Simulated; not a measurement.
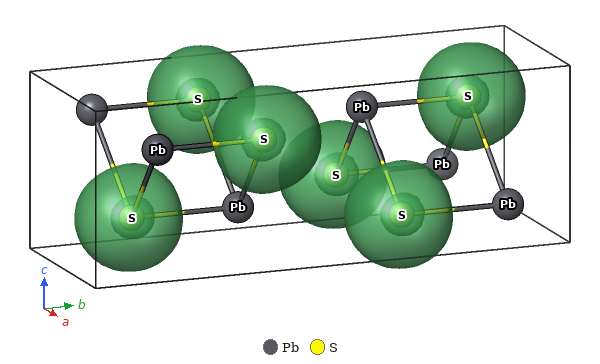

Figure. PbS. Isosurface of the electron localisation function at 0.65 (green), seen slightly off an axis. Only the valence region is drawn (cores and ρ < 0.01 e/Å³ removed). Sticks mark near contacts.

Space group Cmcm; a cell that goes back to a database of computed crystals (as listed there, or changed since), not necessarily the ambient phase.

Theory: Kohn-Sham DFT of a periodic cell, PBEsol, built-in PAW.

What do the ELF domains correspond to?

The surface consists of four regions wrapped around S (the valence shell of each), counted in one cell of 8 atoms. Regions shared between cells count once. Along the contacts the grid gives the following. Pb–S (2.65 Å): the ELF peaks at about 0.85 in the valence shell of S, 0.8 Å from its nucleus, and drops to about 0.25 between the two atoms. Pb–S (2.95 Å): the ELF peaks at about 0.85 in the valence shell of S, 0.8 Å from its nucleus, and drops to about 0.20 between the two atoms.

Does the calculation give a band gap?

It is gapped, with a Kohn–Sham gap of 1.1 eV on the k-point mesh, an upper bound to the gap of this method.

Cost: a run of the PBEsol single point behind this (4 atoms in its input) took 10 s of wall time on one thread of Intel Xeon at 2.3 GHz, with a peak memory of 0.5 GiB. The command was `dft run input.yaml --threads 1 --pin off --max-ram 3584MiB --backend cpu --events-out ev --progress --plain --runs-dir out`. The host was shared, and the program was a development build.
